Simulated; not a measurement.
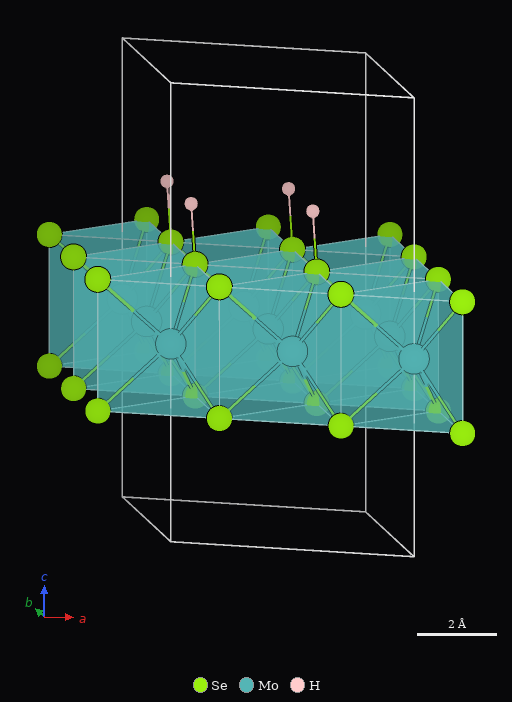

The structure (polyhedral view of the 2 × 2 repeat of the cell, with the vacuum cut short, seen slightly off an axis; polyhedra are completed across the faces of the cell). An atom can appear more than once, as a periodic image.

## Single-point calculation of MoHSe₂

MoHSe₂ (slab, 4 atoms in the cell), computed with DFT, PBE, dispersion d3bj, plane waves, PAW, PAW set soft_1, spin-polarised.

The structure derives from an entry of the Crystallography Open Database. Figures and captions count atoms from 1; the log counts them from 0 in places.

Input:
```yaml
crystal:
  lattice:
    - [3.2820568732, 0.0, 0.0]
    - [-1.6410284366, 2.8423446288, 0.0]
    - [0.0, 0.0, 18.8500023527]
  atoms:
    - { symbol: Se, position: [0.3333333333, 0.6666666667, 0.212201565], spin: 3.0 }
    - { symbol: Mo, position: [0.0, 0.0, 0.3010594205], spin: 2.0 }
    - { symbol: Se, position: [0.3335253609, 0.6704685291, 0.3930188641], spin: 2.0 }
    - { symbol: H, position: [0.3333333333, 0.8333333333, 0.471498357], spin: 1.0 }
kpoints:
  mp_grid: { grid: [14, 14, 1] }
hamiltonian:
  xc: pbe
  pseudopotentials: { kind: paw, paw: { folder: soft_1 } }
  dispersion: d3bj
scf:
  occupations: { method: gaussian, width: 0.05 }
output:
  forces: true
  eigenvalues: true
magnetization:
  spin_polarized: true
efield:
  axis: 3
  dipole_correction: true
  ramp_width: 0.04
```

Launch command:
```bash
dft run input.yaml --threads 2 --pin off --max-ram 6144MiB --backend cpu --events-out ev --progress --plain --runs-dir out
```

Log:
```
Warning: where an SCF of this run starts from atoms to list the orders of its open shells, Se (site 0, from 0) starts with 2.00 μB on its 4p shell, in the place of the 3.00 μB that the deck gives it: its open shells can hold no more by Hund's first rule. To start from spheres of the given moment, type scf.initial_density.shell_occupations: []
Engine: dft, x86_64-unknown-linux-gnu
Pseudopotentials: kind: paw
Pseudopotential: Se, paw, valence charge 16, recommended cutoff 420 eV (normal), [file]
Pseudopotential: Mo, paw, valence charge 14, recommended cutoff 420 eV (normal), [file]
Pseudopotential: H, paw, valence charge 1, recommended cutoff 420 eV (normal), [file]
Functional definition: PBE
  parameter kappa = 0.804
  parameter beta = 0.06672455060314922
  exchange = pbe_x(kappa = kappa, mu = beta*pi^2/3)
  correlation = pbe_c(beta = beta)
Crystal: 4 atoms, lattice volume = 175.847 Å³
Basis set: ecut = 420 eV, 3507 PW (Γ), exchange–correlation on 48×48×256 points (8 copies of the dense FFT grid, shifted against one another)
Bands: 33, of which v1, the nominal top of the filled ones, is band 24 counted from 1 (23 counted from 0)
Symmetry: 1 space group operations
k-points: 100 of 196 (time reversal used)
Non-local potential: Se, projectors of the file, l = 0: 2, l = 1: 2, l = 2: 3, l = 3: 1
Non-local potential: Mo, projectors of the file, l = 0: 3, l = 1: 2, l = 2: 2, l = 3: 1
Non-local potential: H, projectors of the file, l = 0: 2, l = 1: 1
PAW form: soft (Blöchl's): semilocal exchange-correlation on the pseudo side does not see the compensation charge
PAW one-centre angular grid: Se, 590 points (default); XC on 64 Gauss nodes
PAW one-centre angular grid: Mo, 590 points (default); XC on 64 Gauss nodes
PAW one-centre angular grid: H, 110 points (default); XC on 64 Gauss nodes
Initial density: superposition of atomic densities (neutral atoms: chi_scale 0, normalization atom)
Starting moments: Σ|m| = 8 μB on 4 of 4 sites
Initial wavefunctions: pseudopotential atomic-orbital guess
Functional: x = pbe(κ = 0.804, μ = 0.2195149727645171), c = pbe(β = 0.06672455060314922)
SCF iter   1: F=—  HF=-15908.004342 eV  |F-HF|=—  |Δ(HF+E_count)|=         —  Δρ=3.97e-2 (↑3.97e-2 ↓3.72e-2)  dr2=3.85e0  dr2_m=2.09e0  M=1.000 μB ∫|m|=1.191 μB  β_m=0.35  ethr=3.10e-3  p=0.000 e·Å  D=1.58e-5 V/Å  ΔV_dip=-0.00 eV  dr2_dipole=5.20e-1  V_vac-E_F(+/−)=4.16/4.16 eV  ⟨swp⟩=16.1  Hψ=48744  notcnv=0
Mixer restart at iter 1: flushing history
efield: sawtooth ramp at fractional position 0.8218 (placed from the atoms, in the widest stretch of the axis that holds none; the zero of the levels goes with the place), width 0.0400; the density the first Hamiltonian is built on has a dipole p = 0.000 e·Å; the dipole correction subtracts the counter field D = 1.58e-5 V/Å, which shifts the + side's vacuum level by -0.00 eV against the − side's; the planar-averaged density in the ramp window peaks in size at 1.6e-5 e/Å³
preconditioner: auto → LDOS  [metal: Δε(μ)=0.019 eV  Ē_g=10.799 eV  σ=0.050 eV  W_gap=0.21  n_scr=12 (ndim 8)  ℏωp=12.2 eV  f_vac=0.601  D(μ)=0.59/eV (n_scr^D=4)]
spin=Collinear: LDOS preconditioning applied to the charge; magnetization (m = ρ↑ − ρ↓) channel mixes plain (no charge-response kernel on spin).
SCF iter   2: F=—  HF=-15910.860682 eV  |F-HF|=—  |Δ(HF+E_count)|=    2.86e0  Δρ=2.66e-2 (↑2.59e-2 ↓2.66e-2)  dr2=1.11e0  dr2_m=9.15e-1  M=0.933 μB ∫|m|=1.004 μB  β_m=0.39  ethr=3.10e-3  p=0.074 e·Å  D=7.65e-2 V/Å  ΔV_dip=-1.44 eV  dr2_dipole=1.26e-1  V_vac-E_F(+/−)=3.07/4.51 eV  ⟨swp⟩=4.5  Hψ=19031  notcnv=0  defer=865
density mixer auto → msr1: a metal under ldos (density of states about μ 0.57 of a free-electron gas's, 12 screened modes)
SCF iter   3: F=—  HF=-15911.052271 eV  |F-HF|=—  |Δ(HF+E_count)|=   1.92e-1  Δρ=1.84e-2 (↑1.59e-2 ↓1.84e-2)  dr2=4.04e-1  dr2_m=3.97e-1  M=0.828 μB ∫|m|=0.892 μB  β_m=0.68  ethr=2.36e-3  p=0.048 e·Å  D=4.91e-2 V/Å  ΔV_dip=-0.93 eV  dr2_dipole=3.54e-2  V_vac-E_F(+/−)=3.37/4.29 eV  ⟨swp⟩=3.0  Hψ=10235  notcnv=0  defer=882
SCF iter   4: F=—  HF=-15911.315271 eV  |F-HF|=—  |Δ(HF+E_count)|=   2.63e-1  Δρ=4.17e-3 (↑3.70e-3 ↓4.17e-3)  dr2=1.84e-2  dr2_m=2.26e-2  M=0.504 μB ∫|m|=0.563 μB  β_m=0.73  ethr=8.60e-4  p=0.035 e·Å  D=3.64e-2 V/Å  ΔV_dip=-0.69 eV  dr2_dipole=4.07e-4  V_vac-E_F(+/−)=3.78/4.47 eV  ⟨swp⟩=3.6  Hψ=10554  notcnv=0  defer=882
SCF iter   5: F=—  HF=-15911.352909 eV  |F-HF|=—  |Δ(HF+E_count)|=   3.76e-2  Δρ=1.80e-3 (↑1.80e-3 ↓1.74e-3)  dr2=3.82e-3  dr2_m=4.49e-3  M=0.393 μB ∫|m|=0.435 μB  β_m=0.78  ethr=3.91e-5  p=0.032 e·Å  D=3.29e-2 V/Å  ΔV_dip=-0.62 eV  dr2_dipole=4.35e-4  V_vac-E_F(+/−)=3.77/4.39 eV  ⟨swp⟩=3.2  Hψ=13789  notcnv=0  defer=908
SCF iter   6: F=—  HF=-15911.362582 eV  |F-HF|=—  |Δ(HF+E_count)|=   9.67e-3  Δρ=1.24e-3 (↑1.24e-3 ↓1.18e-3)  dr2=5.98e-4  dr2_m=2.25e-3  M=0.286 μB ∫|m|=0.315 μB  β_m=0.89  ethr=8.12e-6  p=0.038 e·Å  D=3.88e-2 V/Å  ΔV_dip=-0.73 eV  dr2_dipole=2.34e-7  V_vac-E_F(+/−)=3.75/4.48 eV  ⟨swp⟩=3.4  Hψ=14115  notcnv=0  defer=914
SCF iter   7: F=—  HF=-15911.368487 eV  |F-HF|=—  |Δ(HF+E_count)|=   5.90e-3  Δρ=6.46e-4 (↑6.46e-4 ↓5.36e-4)  dr2=6.89e-4  dr2_m=4.72e-4  M=0.158 μB ∫|m|=0.172 μB  β_m=0.93  ethr=1.27e-6  p=0.038 e·Å  D=3.91e-2 V/Å  ΔV_dip=-0.74 eV  dr2_dipole=3.35e-6  V_vac-E_F(+/−)=3.75/4.48 eV  ⟨swp⟩=3.1  Hψ=14179  notcnv=0  defer=920
SCF iter   8: F=—  HF=-15911.369436 eV  |F-HF|=—  |Δ(HF+E_count)|=   9.49e-4  Δρ=3.46e-4 (↑3.13e-4 ↓3.46e-4)  dr2=2.71e-4  dr2_m=1.32e-4  M=0.068 μB ∫|m|=0.074 μB  β_m=0.96  ethr=1.27e-6  p=0.038 e·Å  D=3.90e-2 V/Å  ΔV_dip=-0.74 eV  dr2_dipole=5.19e-5  V_vac-E_F(+/−)=3.74/4.48 eV  ⟨swp⟩=3.0  Hψ=12800  notcnv=0  defer=934
SCF iter   9: F=—  HF=-15911.369557 eV  |F-HF|=—  |Δ(HF+E_count)|=   1.21e-4  Δρ=1.93e-4 (↑1.63e-4 ↓1.93e-4)  dr2=1.18e-4  dr2_m=3.93e-5  M=0.030 μB ∫|m|=0.032 μB  β_m=0.98  ethr=5.76e-7  p=0.038 e·Å  D=3.96e-2 V/Å  ΔV_dip=-0.75 eV  dr2_dipole=1.16e-5  V_vac-E_F(+/−)=3.74/4.48 eV  ⟨swp⟩=2.2  Hψ=9784  notcnv=0  defer=934
SCF iter  10: F=—  HF=-15911.369577 eV  |F-HF|=—  |Δ(HF+E_count)|=   2.01e-5  Δρ=5.08e-5 (↑5.08e-5 ↓5.04e-5)  dr2=1.08e-5  dr2_m=1.83e-6  M=-0.002 μB ∫|m|=0.003 μB  β_m=0.92  ethr=2.52e-7  p=0.039 e·Å  D=3.96e-2 V/Å  ΔV_dip=-0.75 eV  dr2_dipole=2.77e-8  V_vac-E_F(+/−)=3.74/4.48 eV  ⟨swp⟩=2.3  Hψ=11499  notcnv=0  defer=935
SCF iter  11: F=—  HF=-15911.369575 eV  |F-HF|=—  |Δ(HF+E_count)|=   1.46e-6  Δρ=1.75e-5 (↑1.46e-5 ↓1.75e-5)  dr2=1.14e-6  dr2_m=2.25e-7  M=-0.004 μB ∫|m|=0.005 μB  β_m=0.84  ethr=2.29e-8  p=0.038 e·Å  D=3.96e-2 V/Å  ΔV_dip=-0.75 eV  dr2_dipole=4.31e-9  V_vac-E_F(+/−)=3.74/4.48 eV  ⟨swp⟩=2.7  Hψ=12953  notcnv=0  defer=935
SCF iter  12: F=—  HF=-15911.369576 eV  |F-HF|=—  |Δ(HF+E_count)|=   2.90e-7  Δρ=6.98e-6 (↑6.79e-6 ↓6.98e-6)  dr2=1.36e-7  dr2_m=5.15e-8  M=-0.002 μB ∫|m|=0.002 μB  β_m=0.85  ethr=2.43e-9  p=0.038 e·Å  D=3.95e-2 V/Å  ΔV_dip=-0.75 eV  dr2_dipole=1.45e-8  V_vac-E_F(+/−)=3.74/4.48 eV  ⟨swp⟩=2.0  Hψ=10130  notcnv=0  defer=935
SCF iter  13: F=—  HF=-15911.369576 eV  |F-HF|=—  |Δ(HF+E_count)|=   1.56e-7  Δρ=2.37e-6 (↑2.21e-6 ↓2.37e-6)  dr2=3.71e-8  dr2_m=1.92e-9  M=-0.000 μB ∫|m|=0.000 μB  β_m=0.92  ethr=2.89e-10  p=0.038 e·Å  D=3.95e-2 V/Å  ΔV_dip=-0.74 eV  dr2_dipole=1.26e-11  V_vac-E_F(+/−)=3.74/4.48 eV  ⟨swp⟩=3.0  Hψ=12163  notcnv=0  defer=935
SCF iter  14: F=—  HF=-15911.369576 eV  |F-HF|=—  |Δ(HF+E_count)|=   3.25e-8  Δρ=1.16e-6 (↑1.16e-6 ↓8.09e-7)  dr2=1.15e-8  dr2_m=2.88e-10  M=0.000 μB ∫|m|=0.000 μB  β_m=0.91  ethr=7.89e-11  p=0.038 e·Å  D=3.95e-2 V/Å  ΔV_dip=-0.74 eV  dr2_dipole=1.19e-9  V_vac-E_F(+/−)=3.74/4.48 eV  ⟨swp⟩=3.0  Hψ=11103  notcnv=0  defer=935
SCF iter  15: F=—  HF=-15911.369576 eV  |F-HF|=—  |Δ(HF+E_count)|=   9.04e-9  Δρ=4.98e-7 (↑4.98e-7 ↓3.71e-7)  dr2=2.69e-9  dr2_m=6.51e-11  M=0.000 μB ∫|m|=0.000 μB  β_m=0.79  ethr=2.45e-11  p=0.038 e·Å  D=3.95e-2 V/Å  ΔV_dip=-0.74 eV  dr2_dipole=2.95e-10  V_vac-E_F(+/−)=3.74/4.48 eV  ⟨swp⟩=11.7  Hψ=36161  notcnv=0
SCF iter  16: F=-15911.369576 eV  HF=-15911.369576 eV  |F-HF|=4.91e-11  |Δ(HF+E_count)|=  2.56e-10  Δρ=2.06e-7 (↑2.06e-7 ↓1.30e-7)  dr2=1.57e-10  dr2_m=2.28e-11  M=0.000 μB ∫|m|=0.000 μB  ethr=5.72e-12  p=0.038 e·Å  D=3.95e-2 V/Å  ΔV_dip=-0.74 eV  dr2_dipole=3.49e-11  V_vac-E_F(+/−)=3.74/4.48 eV  ⟨swp⟩=4.0  Hψ=18478  notcnv=0
SCF 1 converged in 16 iterations: F = -15911.369576 eV  dr2 = 1.57e-10
  greatest PAW one-centre occupation: 1.000 electrons in one spin orbital (limit 2), on the Se atom at site 2 (counted from 0), in its partial waves of l = 2
```

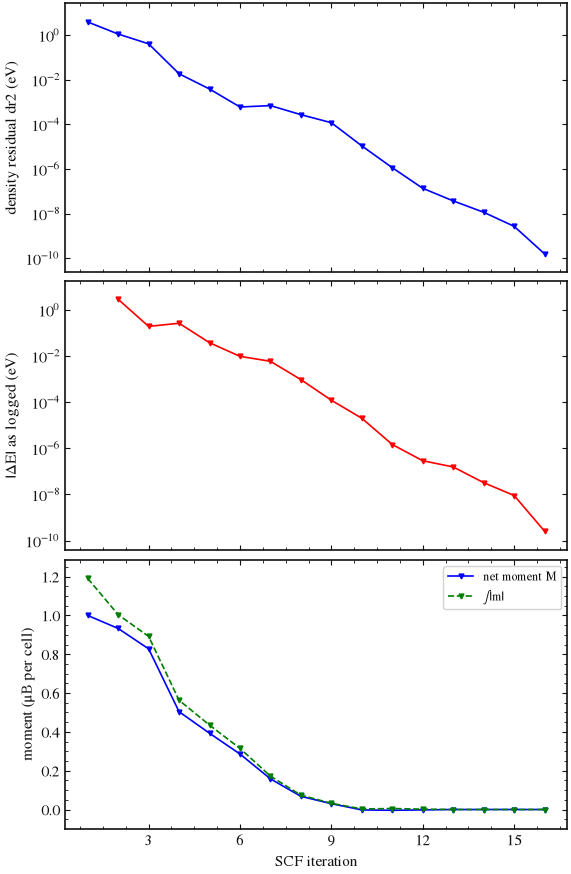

Convergence of the self-consistent field: density residual dr2, size of the energy change and magnetic moment against the SCF iteration. The residual falls almost steadily, with no more than small rises. The net moment goes from 1.0 to 0.0 μB per cell, and ∫|m| falls to zero.

```
WARN: the starting moments were not kept: the SCF closed with an absolute magnetisation of 8.3e-6 μB, where they sum to 8 μB in size (4 sites). That is at most 0.1 of that sum. Measured as dr2_m measures the in/out step, that magnetisation stands 1.4e-11 eV from none, at or under the dr2_threshold of 1.0e-7 eV: it is no larger than a step whose dr2_m would equal this threshold. The system may hold no moment; this SCF shows only that its start led to no more than that. To try another start: raise the starting moments (crystal.atoms[].spin, magnetization.per_species, magnetization.initial_magnetization, or on a non-collinear deck that types none of these the spinor_matrix: blocks that start its atoms; where the total moment is fixed, keep their sum and leave initial_magnetization as it is; typed ones take the place of any that the run laid by itself, positive ones on a crystal's lanthanoids without a Hubbard term where scf.initial_density.shell_occupations: [] is typed) or, if the notice of its spin-set hold's release reads "site moments contracting" or "site moments show no strong build", lengthen the hold (scf.mixing.spin_hold: { on: { confirm: 4 } }). Each may lead to a state that holds a moment. A second SCF, from the converged charge density, with the starting moments and any scf.initial_density.shell_occupations laid on it anew, would have followed, and was not run: the deck does not ask for one (magnetization.retry_lost_moments is false, the default). To let it run, set magnetization.retry_lost_moments: true and run the deck again, where that key's refused combinations let it; where memory then withholds it, that run's warning says so.
SCF converged after 16 iterations
Magnetization: 0.0000 μB (23.5000 up, 23.5000 down)
Absolute magnetization: 0.0000 μB (∫|ρ↑−ρ↓|, with the PAW one-centre terms)
Spin contamination: 0.0000 ħ² per cell (⟨S²⟩ above its minimum at these occupations)
Per-site moments (μB) at R_I (Å): [(3.209576545124449e-7, 1.0432384803473969), (1.6750490008637275e-6, 1.0432384803473969), (7.91780294254125e-8, 0.6488854494730363), (1.9729638533766015e-6, 0.6488854494730363)]
Free energy (F): -15911.369576 eV
Harris-Foulkes:  -15911.369576 eV  (|F-HF|=4.91e-11)
Internal energy: -15911.365888 eV  (E = F + TS)
E sigma→0 (E₀):  -15911.367732 eV
Entropy (-TS):   -0.003688 eV (-0.922 meV/atom)
Fermi energy:    1.892736 eV
Dipole field:    D = 0.039467 V/Å  (p = 0.038354 e·Å, saw-weighted, corrected)
Work function:   Φ+ = 3.7409 eV   Φ− = 4.4848 eV
Levels:          The Fermi level and band energies are counted from a zero that moves with the ramp; work functions are not
--- Per-component energies (eV) ---
  E_band       = -1338.063279
  E_kinetic    = 657.808449
  E_local      = -40241.892598  (includes V_loc(G=0)·N_el)
  E_nonlocal   = -558.030015
  E_hartree    = 19875.976668
  E_xc         = -355.364028
  E_vxc        = -412.100177  (∫ρ·V_xc dr)
  E_paw        = -7472.955703  (= ΣΔE_a)
  E_vpaw       = -537.063433  (= ΣTr[D̂ρ^β])
  E_aug_tail   = -0.001654  (compensation charges beyond the density's cutoff)
  E_efield     = 0.000757  (sawtooth field / dipole correction)
  E_vefield    = 1.264069  (∫n·V_field dr)
  E_ewald      = 12184.211313
  E_disp       = -1.119075  (pairwise vdW)
  E_smearing   = -0.003688  (= −TS)
  E_closure    = -0.000000  (closes the sum)
  Σ components = -15911.369576   (vs F -15911.369576, Δ=0.00e0)
--- Forces (eV/Å), atoms counted from 1 ---
  atom   1  Se    -0.01884989    -0.05695601     0.03074947
  atom   2  Mo     0.02164900    -0.30084619    -0.01307912
  atom   3  Se    -0.02250774     0.01438231    -0.03404183
  atom   4  H      0.01971003     0.34341853     0.01634636
  max |Σ_I F_I| component: 2.51e-5 eV/Å
--- Band table (eV; the first three rows and the last of 200) ---
  k-point 0 ↑: bands = ["-59.7341", "-47.2430", "-47.2064", "-47.1972", "-47.0963", "-47.0924", "-46.4098", "-46.4094", "-46.3675", "-46.3657", "-46.3498", "-33.9365", "-33.7275", "-33.6582", "-13.9763", "-12.6412", "-5.9922", "-2.8808", "-1.0920", "-1.0748", "-0.2010", "-0.1273", "0.2232", "2.9097", "3.3703", "3.5772", "4.0495", "4.0681", "5.7176", "5.8243", "6.9810", "7.1751", "8.1246"]
  k-point 1 ↑: bands = ["-59.7329", "-47.2429", "-47.2064", "-47.1971", "-47.0961", "-47.0924", "-46.4095", "-46.4094", "-46.3676", "-46.3658", "-46.3497", "-33.9336", "-33.7314", "-33.6710", "-13.9137", "-12.5926", "-5.9347", "-2.8656", "-1.2933", "-1.0113", "-0.3799", "-0.2845", "0.3242", "2.5996", "3.3446", "3.6624", "3.8799", "4.0523", "5.8103", "5.9647", "7.1747", "7.4041", "8.2665"]
  k-point 2 ↑: bands = ["-59.7295", "-47.2428", "-47.2065", "-47.1970", "-47.0956", "-47.0924", "-46.4094", "-46.4089", "-46.3677", "-46.3659", "-46.3494", "-33.9256", "-33.7444", "-33.7047", "-13.7331", "-12.4506", "-5.7783", "-2.8569", "-1.8090", "-0.8797", "-0.7480", "-0.5763", "0.3474", "2.0155", "3.2485", "3.3372", "4.0719", "4.1680", "6.0701", "6.2684", "7.4126", "8.0654", "8.6093"]
  k-point 99 ↓: bands = ["-59.7097", "-47.2419", "-47.2070", "-47.1967", "-47.0962", "-47.0887", "-46.4095", "-46.4050", "-46.3688", "-46.3663", "-46.3476", "-33.9934", "-33.8778", "-33.7241", "-12.4502", "-11.3483", "-5.5557", "-4.3553", "-3.9449", "-2.2871", "-1.8248", "-0.0399", "0.1437", "2.7639", "2.9982", "3.7169", "4.4423", "4.8219", "6.1625", "7.8771", "8.0022", "9.2038", "9.6207"]
```

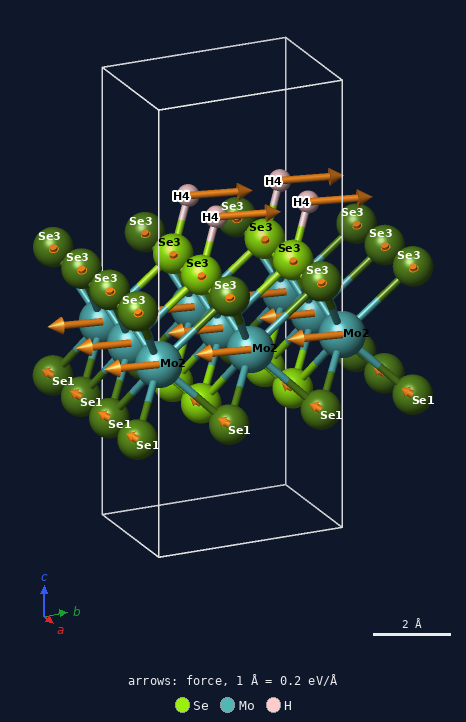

Forces on the atoms as orange arrows (ball-and-stick view of the 2 × 2 repeat of the cell, with the vacuum cut short, seen slightly off an axis; neighbours outside the cell are drawn fainter; atoms are numbered from 1 in the order of the input). The largest act on H4 (0.34 eV/Å); Mo2 (0.30 eV/Å). The geometry is not a stationary point of this energy.

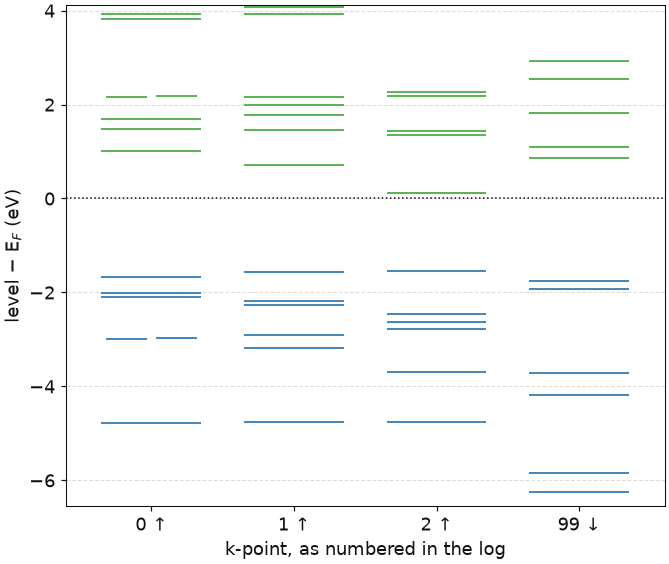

Kohn–Sham levels near the Fermi level (dotted) at the few k-points that the log prints; levels within 0.02 eV of each other stand side by side. The system is metallic on the full mesh.

Key numbers:

```tsv
quantity	value
outcome	converged
electrons treated	47
free energy	−15911.3696 eV
Fermi energy	1.893 eV
gap on the k-point mesh	none (metallic)
net moment of the cell	0.00 μB
integrated absolute moment	0.00 μB
largest force (length of the vector)	0.344 eV/Å
hardware	2 threads of AMD EPYC (Zen 5), 32 GiB of memory available, shared host
wall time	24 s (CPU time 45 s)
peak memory	1 GiB
```

Settings chosen away from the usual ones: kpoints.mp_grid.grid set to [14, 14, 1] (from [9, 9, 1]); basis.ecutwfc removed. Warnings of the run: some starting moments were not kept.
